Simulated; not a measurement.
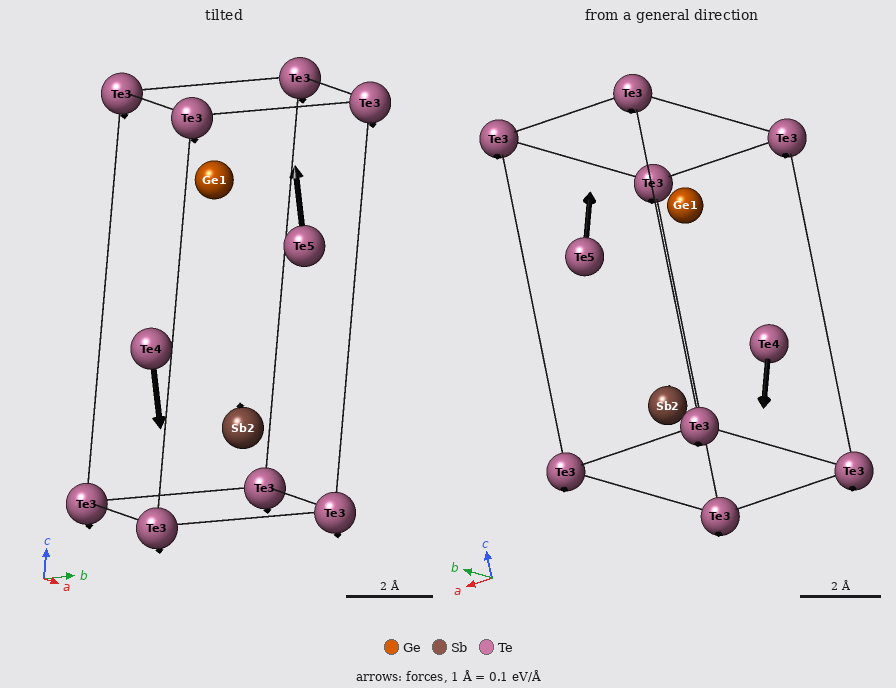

View slightly off an axis and from a general direction, drawn as a spheres-only model. The wireframe shows the cell (the run's own, in a reduced setting). The arrows are the computed forces on the atoms.

System: GeSbTe$_{3}$. Setup: unnamed code, DFT PBE, scalar-relativistic, plane waves, PAW; a 420 eV plane-wave basis, k-points about 0.14 Å⁻¹ apart, Gaussian smearing of 0.1 eV, no spin polarisation.

**Judging by the arrows, is the geometry relaxed?**

No. The atoms still feel forces of up to about 0.15 eV/Å, above a usual threshold of 0.01 to 0.03 eV/Å.

**Which atom has the biggest force on it?**

Te4 and Te5, about 0.15 eV/Å.

Its origin is a structure listed in the Materials Project. Earlier steps of the study may have refined or changed the cell and positions. It was the input of a calculation with the program.

Cost: the PBE single point behind this (5 atoms in its input) took 2.4 min on one thread of Intel Xeon Platinum 8259CL (Skylake/Cascade Lake), with a peak memory of 1.1 GiB. The host was shared with other jobs. The program was a development build.
